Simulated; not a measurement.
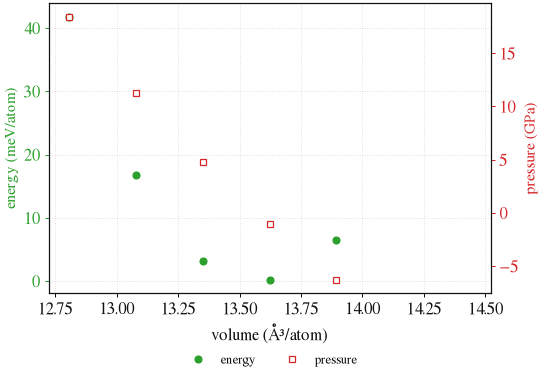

Plotted: energy and pressure against volume for Ta₂N, space group P-3m1 (No. 164).

The given structure:
```
CELL_PARAMETERS angstrom
3.11286 0.00000 0.00000
-1.55643 2.69582 0.00000
0.00000 0.00000 4.86984
ATOMIC_POSITIONS crystal
Ta 0.33333 0.66667 0.25471
Ta 0.66667 0.33333 0.74529
N 0.00000 0.00000 0.00000
```

Method: plane-wave DFT, collinear spins; energies at scaled volumes of the given cell, shape and fractions fixed, counted from the fit's minimum, third-order Birch-Murnaghan fit. Level: PBE+U, collinear spin. Hubbard U: Ta d 1 eV.

| setting | value |
| --- | --- |
| k mesh | 10×10×6 |
| occupations | Fermi–Dirac |
| smearing width | 0.15 eV |
| potentials | built-in PAW |
| wave cutoff | 420 eV |
| density cutoff | 1680 eV |

The points at volume 14.17 Å³/atom and 14.44 Å³/atom are left out of the plot. What values does the calculation give there?

```tsv
volume (Å³/atom)	energy (meV/atom)	pressure (GPa)
14.17	21.30	-11.00
14.44	43.66	-15.21
```

Keep in mind: state may lie high; the atomic fractions, and in a volume scan the shape, are frozen while scaling, which makes layered, chain and framework solids too stiff.

The PBE+U equation of state behind this (3 atoms in its input) needed 85 s (wall time) on 2 threads of Arm Neoverse V1. The host was shared with other jobs. The program was a development build.
